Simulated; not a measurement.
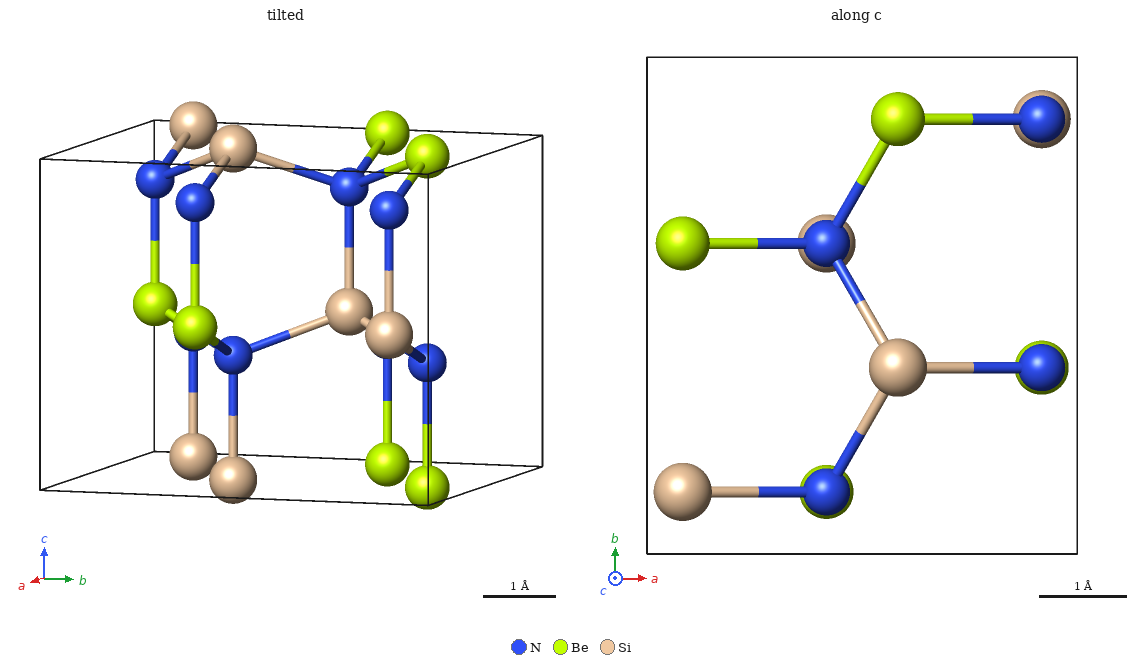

The crystal in a ball-and-stick representation, seen slightly off an axis and along the c axis. The wireframe shows the conventional unit cell. Cell: a = 4.99 Å, b = 5.77 Å, c = 4.69 Å, α = 90.00°, β = 90.00°, γ = 90.00°.

Shown is a structure as deposited in the Crystallography Open Database, scaled to 101.0 % of the listed volume, as it stood before any relaxation. The program was used for an electronic-structure calculation on it.

Describe the arrangement of the atoms.

Answer. The solid is BeSiN2. Its lattice is primitive orthorhombic, its space group Pna2_1 (No. 33). Atoms per cell: 16 (4 Be, 4 Si, 8 N). N is linked to two Be and two Si in a tetrahedral arrangement (about 1.8 Å to Be, 1.8 Å to Si). Each Be atom has four N in a tetrahedral arrangement at about 1.8 Å around it. Si bonds to four N in a tetrahedral arrangement at about 1.8 Å. The bonds build a three-dimensional framework.

Electronic-structure method: DFT, PAW plane waves, PBE. Parameters: a kinetic-energy cutoff of 420 eV, a 5×5×6 sampling of the Brillouin zone, Fermi-Dirac smearing of 0.1 eV, no spin polarisation.

What does the calculation say: metal or gapped?

Answer. An insulator at this level, with a gap of 5.10 eV on the k-mesh.

State the Bader charges by element.

Answer. Be +1.70 e; Si +3.07 e; N -2.38 e.

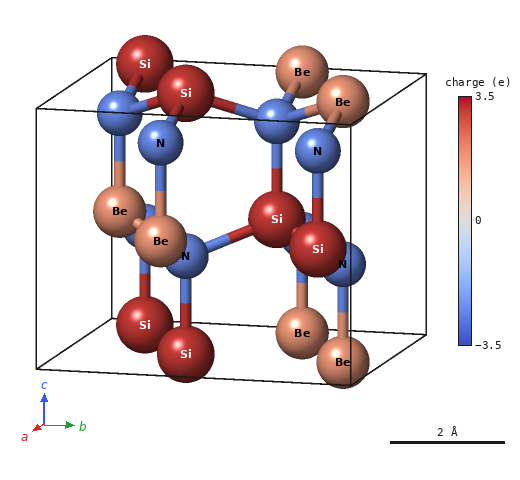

The atoms coloured by those charges. The run's cell of 16 atoms is drawn.

Are forces and stress small enough to call this relaxed?

Answer. No. The largest force is 0.52 eV/Å, on N. The pressure is 0.1 GPa, close to zero. The stress isn't hydrostatic: its largest component is 1.3 GPa in size.

Run time: the run behind this (16 atoms in its input) took 5.5 min of wall time on one thread (processor not recorded). The program was a development build.
